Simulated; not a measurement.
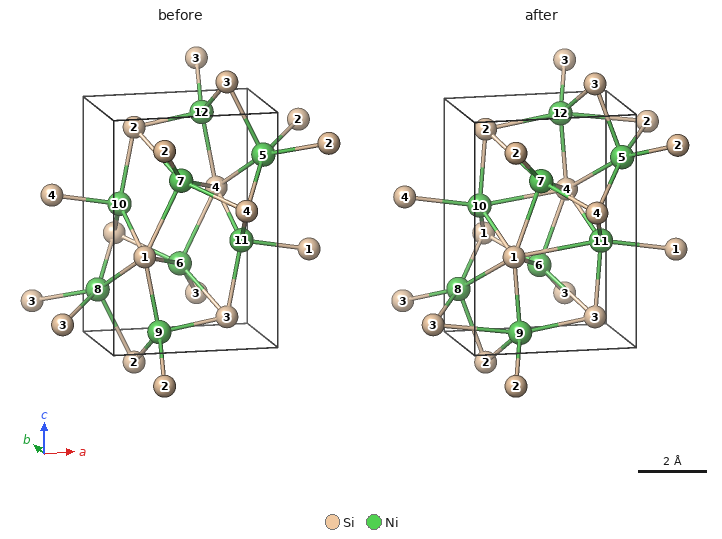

The structure of crystalline SiNi₂ (built on the database type) (coarse preliminary run) before (left) and after (right) a relaxation, at one scale.

Style: ball-and-stick. Shown: the cell of the calculation, slightly off an axis.

Case: structure reported for this formula (Pnma, No. 62).

Level of theory: DFT r2SCAN, scalar-relativistic, plane waves, PAW.

Input file:
```yaml
crystal:
  lattice:
    - [4.99, 0.0, 0.0]
    - [0.0, 3.72, 0.0]
    - [0.0, 0.0, 7.06]
  atoms:
    - { symbol: Si, position: [0.236, 0.25, 0.386] }
    - { symbol: Si, position: [0.264, 0.75, 0.886] }
    - { symbol: Si, position: [0.736, 0.25, 0.114] }
    - { symbol: Si, position: [0.764, 0.75, 0.614] }
    - { symbol: Ni, position: [0.958, 0.25, 0.797] }
    - { symbol: Ni, position: [0.542, 0.75, 0.297] }
    - { symbol: Ni, position: [0.458, 0.25, 0.703] }
    - { symbol: Ni, position: [0.042, 0.75, 0.203] }
    - { symbol: Ni, position: [0.325, 0.25, 0.063] }
    - { symbol: Ni, position: [0.175, 0.75, 0.563] }
    - { symbol: Ni, position: [0.825, 0.25, 0.437] }
    - { symbol: Ni, position: [0.675, 0.75, 0.937] }
basis:
  ecutwfc: 500
kpoints:
  mp_grid: { grid: [4, 6, 4] }
hamiltonian:
  xc: r2scan
scf:
  occupations: { method: gaussian, width: 0.1 }
  lower_state_search: "off"
output:
  forces: true
  stress: true
  eigenvalues: true
relax:
  adjacent_minimum: "off"
  f_tol: 0.04
  max_steps: 70
  cell: { stress_tol: 0.4 }
```

Run as
```bash
dft run input.yaml --threads 1 --pin off --max-ram 3072MiB --backend cpu --events-out ev --progress --plain --runs-dir out
```

Summarise the run.

Answer. The largest moves relative to the cell, 0.27 Å, are those of Si1, Si2, Si3 and Si4. Si4 goes along −a. By element the largest moves are Si 0.27 Å, Ni 0.03 Å. Cell: a 4.990 → 4.916 Å (−1.5 %), b 3.720 → 3.710 Å (−0.3 %), c 7.060 → 7.003 Å (−0.8 %). Volume −2.5 %. Near-neighbour distances that change, for instance: Si1–Ni11 2.961 → 2.666 Å, Si1–Ni11 (another image) 2.082 → 2.305 Å, Si1–Ni6 2.487 → 2.321 Å, Si1–Ni7 2.497 → 2.389 Å. Among the angles between lasting bonds that change: Si2–Ni5–Si2 96.8° → 106.1°, Si2–Ni5–Si3 92.6° → 85.2°, Si2–Ni5–Si4 159.8° → 166.9°. The space group stays Pnma (No. 62). Over 3 accepted moves (5 points after the start) the energy falls by 102 meV per atom. The largest force component goes from 2.6 to 0.0032 eV/Å. Pressure: 0.78 GPa at the start and −0.04 GPa at the end. The line search rejected the trial step at point 3 of the run, counted from 0. The SCF was repeated once at an unchanged geometry on a basis and grid sized afresh for the cell, which shifted the energy by 0.2 meV per atom at most.

Limits of the set-up: an element that often carries a moment was run without spin polarisation.

The r2SCAN cell relaxation behind this (12 atoms in its input) took 9.4 min of wall time on one thread of Arm Neoverse V2, with a peak memory of 0.88 GiB. The host was shared with other jobs. The program was a development build.
